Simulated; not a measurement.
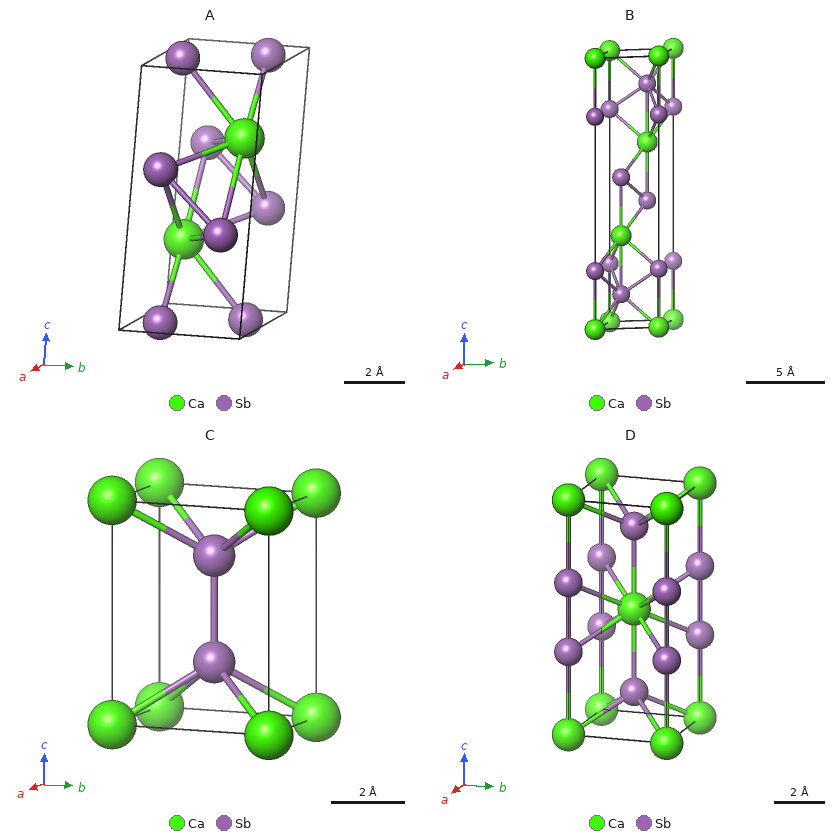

Four structures of CaSb₂, each relaxed to rest (conventional cells in solid outline, small ones repeated, each panel with its own scale). Method: DFT PBE, scalar-relativistic, plane waves, PAW, without spin polarisation.

Question: Name the structure in each panel.

Answer: A: 6 atoms a cell on a primitive monoclinic lattice, P2_1/m; B: 9 atoms a cell on a rhombohedral (trigonal R) lattice, R-3m; C: 3 atoms a cell on a primitive orthorhombic lattice, Pmmm; D: 6 atoms a cell on a body-centred tetragonal lattice, I4/mmm.

Question: Which of these is lowest in energy, and how far above it do the others lie?

Answer: A, then C (+128 meV/atom), D (+171 meV/atom) and B (+328 meV/atom), energies at zero smearing.

Question: Collect the results in a table.

Answer:
| panel | structure | E − E(lowest) (meV/atom) | volume (Å³/atom) | gap (eV) |
| --- | --- | --- | --- | --- |
| A | P2_1/m | 0 | 28.7 | metal |
| C | Pmmm | 128 | 32.4 | metal |
| D | I4/mmm | 171 | 29.3 | metal |
| B | R-3m | 328 | 31.8 | metal |

Some of these may be structure types tried for this composition rather than known phases, and the most stable form need not be among them. Gaps are taken on the k-mesh, the band path or extra points of each run.

Timing: 4 timed runs behind this (PBE cell relaxation; inputs of 3 to 6 atoms) needed 36 s to 2.8 min of wall time each, on one thread of various AMD EPYC and Arm Neoverse processors. Launch command of the longest: `dft run input.yaml --threads 1 --pin off --max-ram 2560MiB --backend cpu --events-out ev --progress --plain --runs-dir out`. The hosts were shared, so the times are rough. The program was a development build.
